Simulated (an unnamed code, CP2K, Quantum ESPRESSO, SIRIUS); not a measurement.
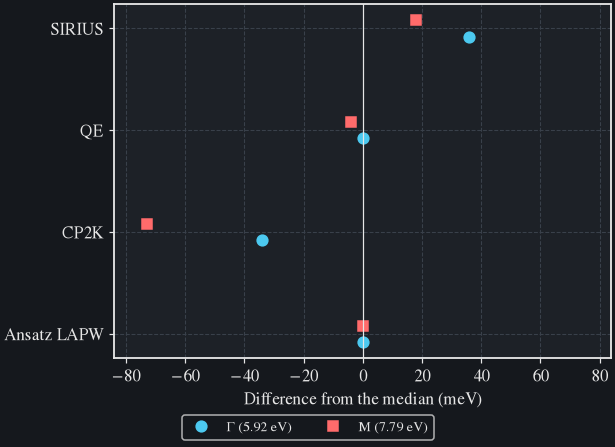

Direct gap at each named k point, for SiO2, space group P6_422 (No. 181), 9 atoms in the cell; a = 5.061 Å, c = 5.541 Å (hexagonal axes). Four programs ran PBE (no spin polarisation, no spin-orbit coupling) on the same cell and 6×6×5 k mesh. The plot shows each result less the median of the plane-wave and all-electron runs, which the legend gives. The cell is at 5 GPa in unnamed-code LAPW. The smallest gap over all k points computed is less than these values: 5.72 eV in unnamed-code LAPW, from the valence top at (0, 0, 0.4) in reduced coordinates to the conduction bottom at Γ.

> What spread should one expect between these programs?

The plane-wave and all-electron programs (unnamed-code LAPW, Quantum ESPRESSO and SIRIUS) agree within 37 meV at these points. CP2K departs by up to −73 meV (at M).

| program | kind | valence electrons | Γ (eV) | M (eV) |
| --- | --- | --- | --- | --- |
| unnamed-code LAPW | all-electron | – | 5.915 | 7.788 |
| CP2K | local basis | 48 | 5.881 | 7.715 |
| Quantum ESPRESSO | plane waves | 48 | 5.915 | 7.784 |
| SIRIUS | plane waves | 48 | 5.951 | 7.806 |

Settings. all-electron LAPW, Fermi-Dirac smearing of 0.05 eV (unnamed code). POTENTIAL_UZH Si GTH-PBE-q4, O GTH-PBE-q6; TZVP-MOLOPT-PBE-GTH basis, Fermi-Dirac smearing of 0.05 eV (CP2K). SSSP 1.3 efficiency PBE, 748 eV cutoff, Fermi-Dirac smearing of 0.05 eV (Quantum ESPRESSO). PseudoDojo 0.4.1 PBE standard (scalar relativistic), 1152 eV cutoff, Fermi-Dirac smearing of 0.05 eV (SIRIUS 7.10.0).

LDA, GGA and most meta-GGA functionals understate gaps. The usual form of SiO2 is α-quartz. CP2K: the basis of atomic orbitals isn't converged, which shifts gaps and empty levels.

Wall-clock times with 9 atoms in the input: PBE single point in the unnamed code, 82 s on 8 threads. The hosts were shared, so the times are rough. The unnamed code was a development build. The version of Quantum ESPRESSO was 7.5.
